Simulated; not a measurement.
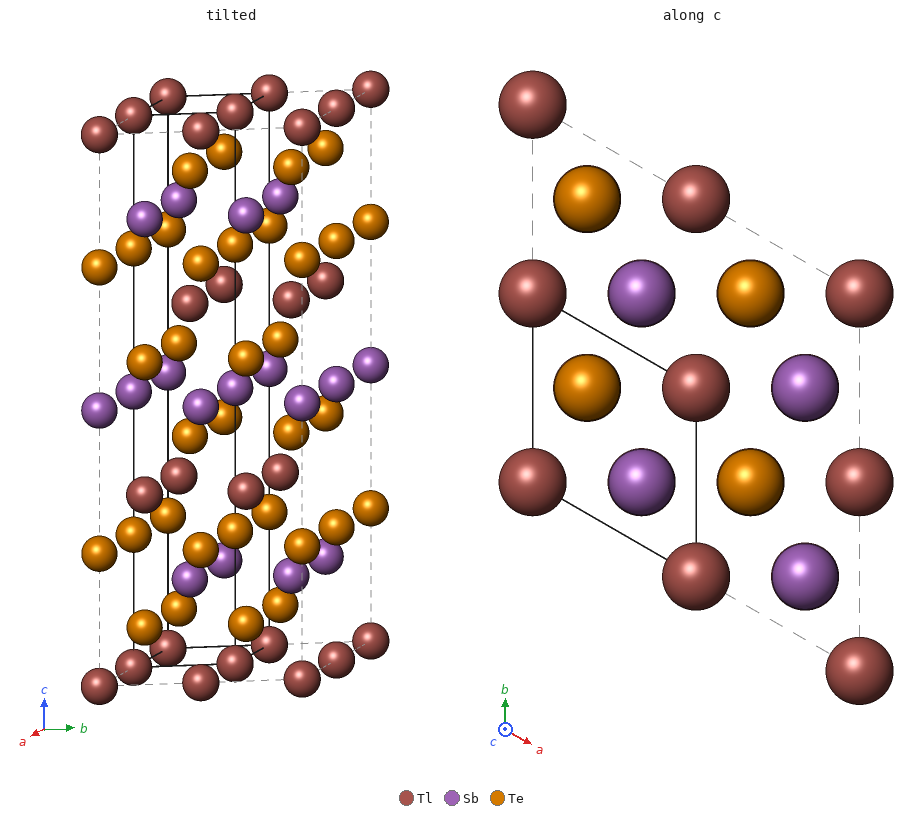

Spheres-only drawing of the structure, looking slightly off an axis and along the c axis. The structure is repeated 2×2×1 times; solid lines mark one conventional unit cell.

TlSbTe2, space group R-3m (No. 166), a = 4.35 Å, b = 4.35 Å, c = 23.71 Å, α = 90.00°, β = 90.00°, γ = 120.00°.

Level of theory: DFT, r2SCAN, plane waves, PAW. Settings were an energy cutoff of 500 eV, k-points about 0.28 Å⁻¹ apart, Fermi-Dirac smearing of 0.02 eV, no spin polarisation.

Question: What does the calculation say: metal or gapped?

Answer: A semiconductor at this level, with a gap of 0.08 eV, indirect; the smallest direct gap is 0.26 eV.

Question: Would the cell expand or shrink if it could?

Answer: The computed pressure is 2.1 GPa (compressed: it would expand).

The structure was taken from a structure based on an entry of the Crystallography Open Database. The cell was then strained or its atoms displaced on purpose. A calculation with the program used it as input.

Time and hardware: the r2SCAN single point behind this (4 atoms in its input) took 6.2 s of wall time on 4 threads of Arm Neoverse V1, with a peak memory of 0.79 GiB. The host was shared with other jobs. The program was a development build.
